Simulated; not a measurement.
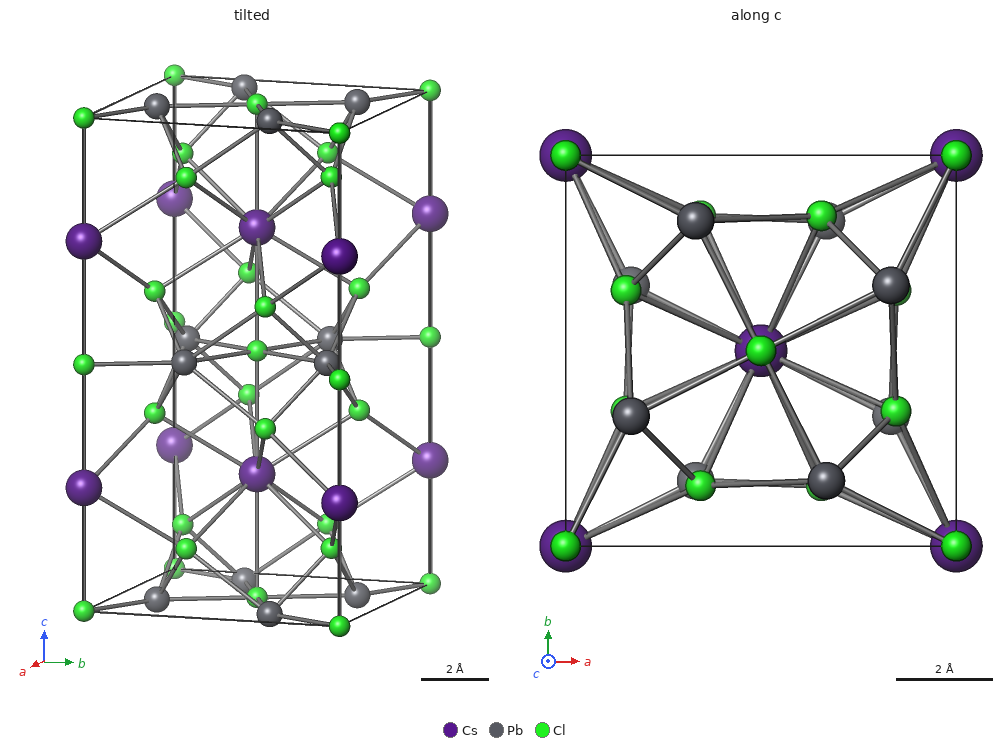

An orthographic ball-and-stick view of the structure, slightly off an axis and along the c axis. The parallelepiped is the conventional unit cell.

CsPb₂Cl₅, space group I4/mcm (No. 140), a = 8.145 Å, b = 8.145 Å, c = 15.021 Å, α = 90.00°, β = 90.00°, γ = 90.00°. Its origin is a structure listed in the Materials Project. Earlier steps of the study may have refined or changed the cell and positions. It was the input of a calculation with the program.

This one geometry was computed with an electronic-structure code (DFT, plane waves, PAW) at five levels of theory: r2SCAN, PBE, PBE0, PBE with spin-orbit coupling and HSE06. It was relaxed beforehand with r2SCAN.

### How does the band gap change with the level of theory?

PBE with spin-orbit coupling: a gap of 3.13 eV, indirect; PBE: a gap of 3.83 eV, indirect; r2SCAN: a gap of 4.26 eV, indirect; HSE06: a gap of 4.82 eV, indirect; PBE0: a gap of 5.52 eV, indirect.

### Collect the results in a table.

| level | cutoff (eV) | k-mesh of the run's cell | gap (eV) | pressure (GPa) |
| --- | --- | --- | --- | --- |
| r2SCAN | 500 | 4×4×4 | 4.26 | 0.0 |
| PBE | 420 | 4×4×4 | 3.83 | 1.0 |
| PBE0 | 420 | 4×4×4 | 5.52 | 0.2 |
| PBE with spin-orbit coupling | 420 | 4×4×4 | 3.13 | 0.9 |
| HSE06 | 420 | 4×4×4 | 4.82 | 0.3 |

Gaps are taken on the k-mesh or band path of each run.

Time and hardware: 5 timed runs behind this (inputs of 16 atoms) needed 9.3 s to 6.7 min of wall time each (median 14 s), on one NVIDIA H100 GPU, with 2 threads of AMD EPYC 7R13 (Zen 3). Among them: PBE band structure, 9.3 s; r2SCAN single point, 14 s; PBE0 single point, 6.2 min; HSE06 single point, 6.7 min. This isn't a like-for-like benchmark. The hosts were shared, and the program was a development build.
